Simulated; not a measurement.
A structure file:

```yaml
crystal:
  lattice:
    - [4.86707, 0.00000, 0.00000]
    - [0.00000, 4.86707, 0.00000]
    - [0.00000, 0.00000, 4.86707]
  atoms:
    - { symbol: Hf, position: [0.00000, 0.00000, 0.00000] }
    - { symbol: N, position: [0.25000, 0.75000, 0.25000] }
    - { symbol: Hf, position: [0.00000, 0.50000, 0.50000] }
    - { symbol: N, position: [0.25000, 0.25000, 0.75000] }
    - { symbol: Hf, position: [0.50000, 0.00000, 0.50000] }
    - { symbol: N, position: [0.75000, 0.75000, 0.75000] }
    - { symbol: Hf, position: [0.50000, 0.50000, 0.00000] }
    - { symbol: N, position: [0.75000, 0.25000, 0.25000] }
```

**What crystal do these data define?**

The formula is HfN. The structure has F-43m (No. 216) symmetry and a face-centred cubic lattice. The structure type is zinc blende (sphalerite type). The cell comprises 4 formula units: 4 Hf, 4 N. The polyhedra are HfN4 tetrahedra; they share corners. The Hf atoms are each bonded to four N in a tetrahedral arrangement at 2.11 Å. The N atoms are each bonded to four Hf in a tetrahedral arrangement at 2.11 Å. Some metal-metal contacts may not be counted. The bonds build a three-dimensional framework.

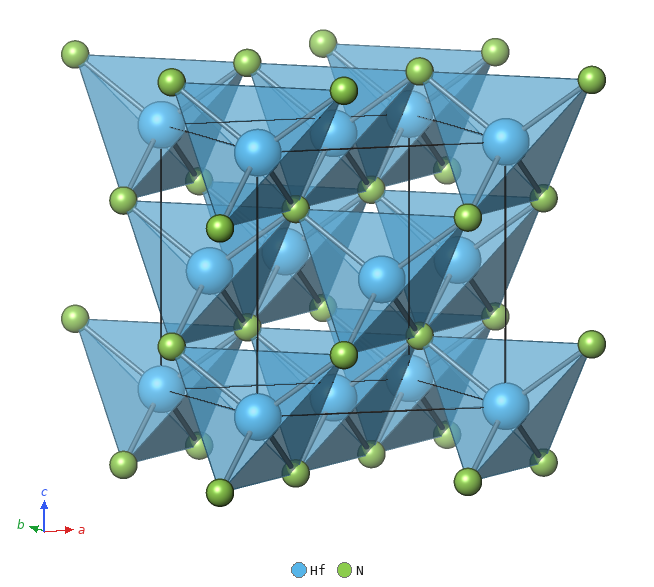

An orthographic polyhedral view of the structure, slightly off an axis. The conventional unit cell is drawn as a box. Some atoms of the next cells are drawn as well. Colours: hafnium blue, nitrogen green.

Starting structure: a structure listed in the Materials Project. Earlier steps of the study may have refined or changed the cell and positions. The program was used for an electronic-structure calculation on it.

Time and hardware: the PBEsol single point behind this (4 atoms in its input) needed 12 s of wall time on one thread of virtual AMD Turin (Zen 5), with a peak memory of 0.47 GiB. Launch command: `dft run input.yaml --threads 1 --pin off --max-ram 2560MiB --backend cpu --events-out ev --progress --plain --runs-dir out`. The host was shared with other jobs. The program was a development build.
